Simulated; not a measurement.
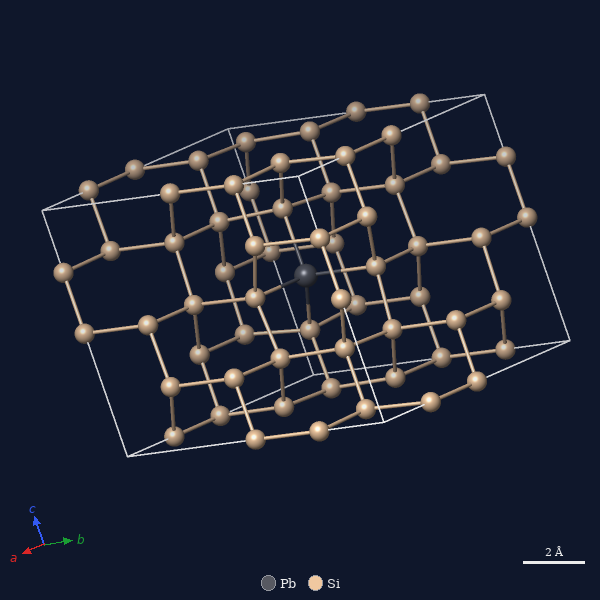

Structure drawing (ball-and-stick), viewed from a general direction. One supercell is framed, with atoms on its boundary repeated. The host is Si, in a cell of 32 sites, and the cell is neutral.

Which defect is modelled here, and what are its neighbours?

Answer. Lead on a silicon site (a substitutional impurity). It is bonded to four Si in a tetrahedral arrangement at about 2.6 Å.

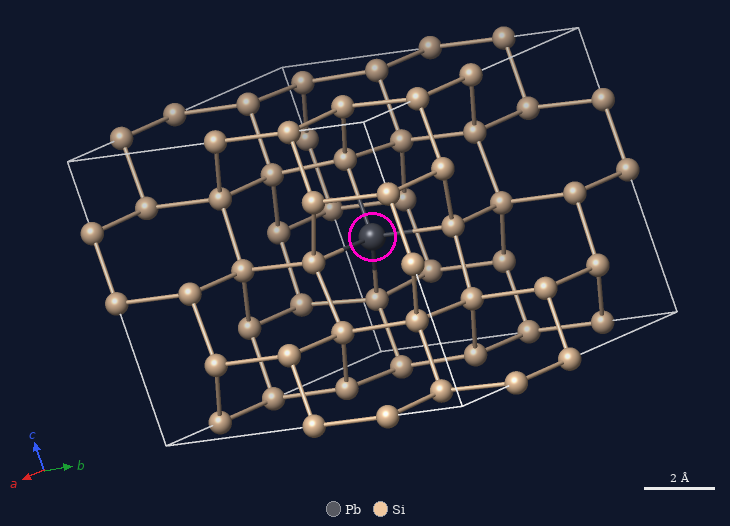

The same cell with a ring at the defect's site.

The atoms were relaxed in the host's cell with DFT PBEsol, scalar-relativistic, plane waves, PAW.

The PBEsol relaxation behind this (32 atoms in its input) took 9.8 s (wall time) on 8 threads of Arm Neoverse V2, with a peak memory of 1 GiB. The machine was shared, and the program was a development build.
